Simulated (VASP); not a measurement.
System: Ir, space group P6_3/mmc (No. 194).

The given structure:
```
CELL_PARAMETERS angstrom
2.75138 0.00000 0.00000
-1.37569 2.38276 0.00000
0.00000 0.00000 4.46229
ATOMIC_POSITIONS crystal
Ir 0.33333 0.66667 0.25000
Ir 0.66667 0.33333 0.75000
```

Calculation (VASP 6.6.1): plane-wave DFT, no spin polarisation; energies at scaled volumes of the given cell, shape and fractions fixed, counted from the fit's minimum, third-order Birch-Murnaghan fit. Level: PBEsol.

| setting | value |
| --- | --- |
| k mesh | 11×11×6 |
| occupations | Fermi–Dirac |
| smearing width | 0.05 eV |
| potentials | VASP PAW PBE potentials, recommended |
| wave cutoff | 520 eV |

What does the calculation give for the energy and pressure against volume? The volume takes the values 13.75, 14.04, 14.33, 14.63, 14.92, 15.21, 15.50 Å³/atom.

A third-order Birch–Murnaghan fit gives V0 = 14.16 Å³/atom, B0 = 385 GPa and B′ = 5.2. The energy is 15 meV/atom at volume 13.75 Å³/atom and 128 meV/atom at 15.50 Å³/atom; the lowest computed point is at volume 14.04 Å³/atom (1 meV/atom), in a single well. The pressure falls from 12.07 GPa at volume 13.75 Å³/atom to −27.74 GPa at 15.50 Å³/atom, and changes sign near 14.16 Å³/atom.

| volume (Å³/atom) | energy (meV/atom) | pressure (GPa) |
| --- | --- | --- |
| 13.75 | 15 | 12.07 |
| 14.04 | 1 | 3.16 |
| 14.33 | 3 | −4.70 |
| 14.63 | 18 | −11.62 |
| 14.92 | 44 | −17.71 |
| 15.21 | 82 | −23.06 |
| 15.50 | 128 | −27.74 |

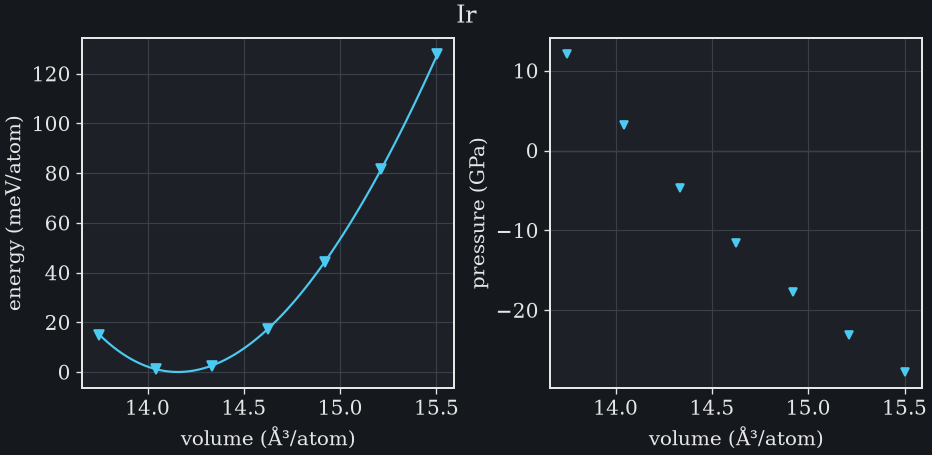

Caveats: the atomic fractions, and in a volume scan the shape, are frozen while scaling, which makes layered, chain and framework solids too stiff.

Wall time of the runs with 2 atoms in the input: PBEsol equation of state (7 runs), 34 s to 4.7 min each; PBEsol single point, 42 s. They ran on one MPI rank of Intel Xeon Platinum 8375C (Ice Lake). Launch command: `mpirun -np 1 vasp_std > vasp.out`. Each time covers all that its run computed. The hosts were shared with other jobs.
